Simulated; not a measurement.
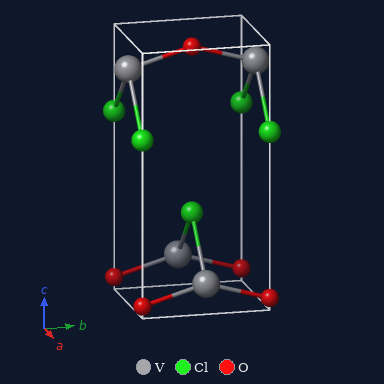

System: VClO, space group Pmmn (No. 59). The picture shows the cell.

The given structure:
```yaml
crystal:
  lattice:
    - [3.30000, 0.00000, 0.00000]
    - [0.00000, 3.78000, 0.00000]
    - [0.00000, 0.00000, 7.91000]
  atoms:
    - { symbol: V, position: [0.00000, 0.50000, 0.11480] }
    - { symbol: V, position: [0.50000, 0.00000, 0.88520] }
    - { symbol: Cl, position: [0.50000, 0.50000, 0.32790] }
    - { symbol: Cl, position: [0.00000, 0.00000, 0.67210] }
    - { symbol: O, position: [0.50000, 0.50000, 0.95420] }
    - { symbol: O, position: [0.00000, 0.00000, 0.04580] }
```

One of the inputs:
```
crystal:
  lattice:
    - [3.3, 0.0, 0.0]
    - [0.0, 3.78, 0.0]
    - [0.0, 0.0, 7.91]
  atoms:
    - { symbol: V, position: [0.0, 0.5, 0.1148], spin: 2.0 }
    - { symbol: V, position: [0.5, 0.0, 0.8852], spin: 2.0 }
    - { symbol: Cl, position: [0.5, 0.5, 0.3279] }
    - { symbol: Cl, position: [0.0, 0.0, 0.6721] }
    - { symbol: O, position: [0.5, 0.5, 0.9542] }
    - { symbol: O, position: [0.0, 0.0, 0.0458] }
basis:
  ecutwfc: 420
kpoints:
  mp_grid: { grid: [8, 8, 4] }
hamiltonian:
  xc: pbe
  hubbard: { sites: [{ species: V, l: d, u_eff: 3.25 }] }
scf:
  occupations: { method: gaussian, width: 0.02 }
output:
  forces: true
  stress: true
  eigenvalues: true
  populations: true
  write_density: true
  write_potential: true
  elf: true
  volumetric_format: npy
magnetization:
  spin_polarized: true
```

Command:
```bash
dft run input.yaml --threads 1 --pin off --max-ram 2560MiB --backend cpu --events-out ev --progress --plain --runs-dir out
```

Computed with an electronic-structure code: several magnetic starts of one crystal ranked at fixed atoms, signs over the magnetic atoms (u up, d down); plane-wave DFT of a periodic cell, U on orthogonalised atomic d orbitals. Level: PBE. Hubbard U_eff: V 3.25 eV.

- cell charge: 0 e
- exact exchange fraction: 0
- potentials: PAW default
- wave cutoff: 420 eV
- k mesh: 8x8x4
- k shift: none
- occupation rule: Gaussian
- occupation width: 0.02 eV

Describe the result: the energy above the lowest of each magnetic start. The cases: non-magnetic; ferromagnetic; parallel large.

Among these starts the lowest are ferromagnetic and parallel large, which are equal within what the calculation resolves; non-magnetic is 522 meV/atom higher. In rising order: ferromagnetic (0), parallel large (0), non-magnetic (522), in meV/atom. The largest site moment, in μB, is 0.000 for non-magnetic, 1.533 for ferromagnetic and 1.533 for parallel large. The final order is non-magnetic for non-magnetic, ferromagnetic for ferromagnetic and ferromagnetic for parallel large.

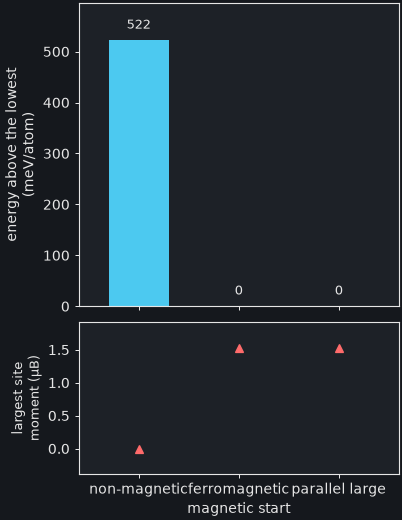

Note: the state may not be the lowest.

Time and hardware: 3 timed runs behind this (PBE+U single point; inputs of 6 atoms) took 22 s to 8.8 min of wall time each, on one thread of Arm Neoverse V2. The hosts were shared, so the times are rough. The program was a development build.
